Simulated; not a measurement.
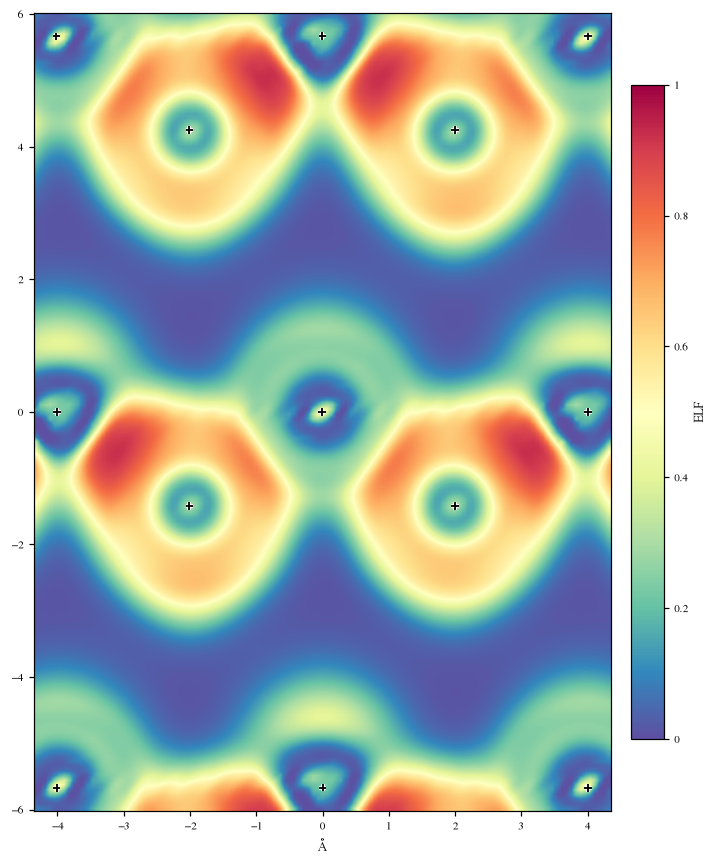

The ELF on a plane through atoms (crosses mark nuclei in the plane).

The calculation used DFT PBEsol, scalar-relativistic, plane waves, PAW.

Candidates:
A. AlGaAs$_{2}$, a = 8.02 Å, b = 8.02 Å, c = 8.02 Å, α = 60.01°, β = 60.01°, γ = 60.01°. Space group R3m; a cell that goes back to a database of computed crystals (as listed there, or changed since), not necessarily the ambient phase.
B. Ta$_{5}$N$_{6}$, a = 5.33 Å, b = 5.33 Å, c = 10.68 Å, α = 90.00°, β = 90.00°, γ = 120.00°. Space group P6₃/mcm; changed on purpose from its base cell (volume × 1.10, shape and atoms relaxed); computed pressure about −24 GPa in this cell.

**Which system is this?**

Candidate A: AlGaAs$_{2}$ on the (101̄) plane of the calculation cell, which holds Al, Ga and As. Al–As (2.46 Å): the ELF peaks at about 0.95 between the atoms, as expected for localised, covalent bonding. Ga–As (2.46 Å): the ELF peaks at about 0.80 between the atoms; a shared electron pair.

Wall-clock times: PBEsol cell relaxation (16 atoms), 5.6 min on 2 threads; PBEsol fixed-volume relaxation (22 atoms), 5.9 min on 4 threads. They ran on AMD EPYC (Zen 3). This isn't a like-for-like benchmark. The hosts were shared, and the program was a development build.
